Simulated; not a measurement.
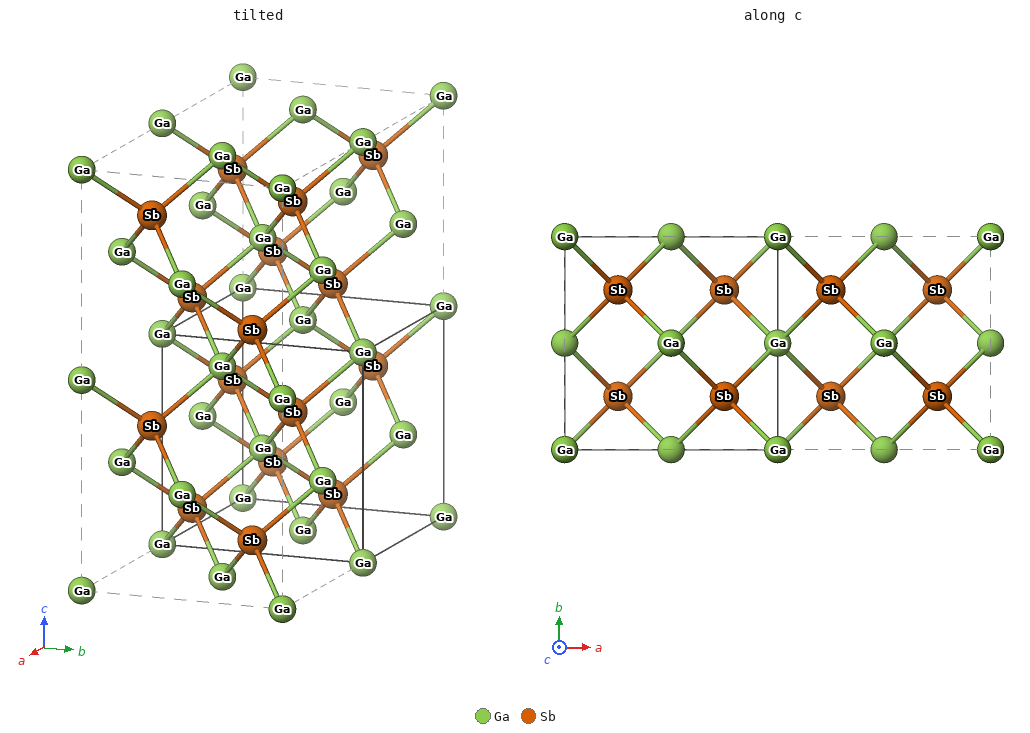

Structure drawing (ball-and-stick), viewed slightly off an axis and along the c axis. The solid box is one conventional unit cell, and 2×1×2 cells are shown.

- Formula: GaSb.
- The structure has F-43m (No. 216) symmetry and a face-centred cubic lattice.
- It adopts the structure known as zinc blende (sphalerite type).
- The cell holds 8 atoms (4 Ga, 4 Sb), Z = 4.
- Ga bonds to four Sb in a tetrahedral arrangement. Sb is linked to four Ga in a tetrahedral arrangement.
- The bonds build a three-dimensional framework.

Source of the structure: a structure as deposited in the Crystallography Open Database. The cell was then strained or its atoms displaced on purpose. The program was used for an electronic-structure calculation on it.

Run time: the PBEsol phonon run behind this took 33 s of wall time on one thread of Intel Xeon Platinum 8488C (Sapphire Rapids), with a peak memory of 0.78 GiB. The host was shared with other jobs. The program was a development build.
